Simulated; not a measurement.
Consider LaRu2.

Input file:

```
crystal:
  lattice:
    - [0.0, 3.855, 3.855]
    - [3.855, 0.0, 3.855]
    - [3.855, 3.855, 0.0]
  atoms:
    - { symbol: La, position: [0.5, 0.5, 0.5] }
    - { symbol: La, position: [0.75, 0.75, 0.75] }
    - { symbol: Ru, position: [0.125, 0.125, 0.125] }
    - { symbol: Ru, position: [0.625, 0.125, 0.125] }
    - { symbol: Ru, position: [0.125, 0.125, 0.625] }
    - { symbol: Ru, position: [0.125, 0.625, 0.125] }
kpoints:
  mp_grid: { grid: [7, 7, 7] }
  band_path:
    path:
      - [0.0, 0.0, 0.0]
      - [0.5, 0.0, 0.5]
      - [0.625, 0.25, 0.625]
      - [0.375, 0.375, 0.75]
      - [0.0, 0.0, 0.0]
      - [0.5, 0.5, 0.5]
      - [0.5, 0.25, 0.75]
      - [0.5, 0.0, 0.5]
    npoints: 14
scf:
  occupations: { method: fermi_dirac, width: 0.08 }
hamiltonian:
  xc: pbe
  pseudopotentials: { kind: paw }
output:
  forces: true
  stress: true
  eigenvalues: true
  efg: { contact_densities: true }
  populations: true
  bader: true
  dos: { projected: true, de: 0.2, e_range: [-14, 8] }
  write_density: true
  write_potential: true
  elf: true
  volumetric_format: npy
```

Run with:

```sh
dft run input.yaml --threads 2 --pin off --max-ram 6144MiB --backend cpu --events-out ev --progress --plain --runs-dir out
```

Below, planes, directions and counts refer to the conventional cell (a = 7.71 Å, b = 7.71 Å, c = 7.71 Å, α = 90.00°, β = 90.00°, γ = 90.00°).

Space group Fd-3m; computed without spin polarisation.

These are results of an electronic-structure code, DFT, PBE, PAW with the program's default frozen-core files, scalar-relativistic, not measurements.

**What can the converged valence pseudo-density and electron localisation function tell about the bonding?**

Ru–Ru (2.73 Å): ρ is about 0.36 e/Å³ halfway; the ELF is about 0.30 at the midpoint (no localised pair shows between them).
La–Ru (3.20 Å): the density is about 0.19 e/Å³ at the midpoint; the ELF is about 0.20 at the midpoint: no localised pair shows between them.
La–La (3.34 Å): the density is about 0.11 e/Å³ at the midpoint; the ELF is about 0.05 at the midpoint: no localised pair shows between them.

**Does the calculation make it a metal, or give it a gap?**

It has no gap at the Fermi level in this calculation.

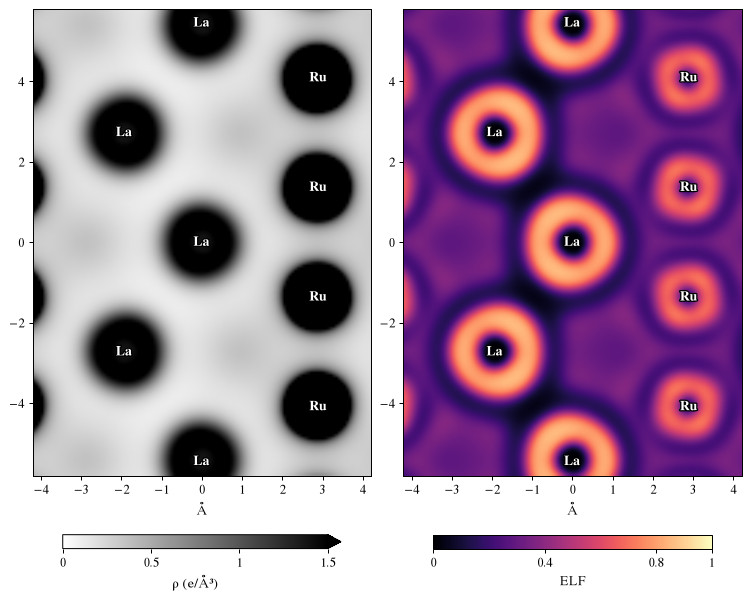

Computed valence pseudo-density and electron localisation function on the (011) plane of the conventional cell, in this order. 

Core electrons are frozen (PAW), and the valence fields are smoothed inside the atomic spheres.

The run behind this (6 atoms in its input) took 35 s on 2 threads of Intel Xeon Platinum 8259CL (Skylake/Cascade Lake), with a peak memory of 0.69 GiB. The host was shared, and the program was a development build.
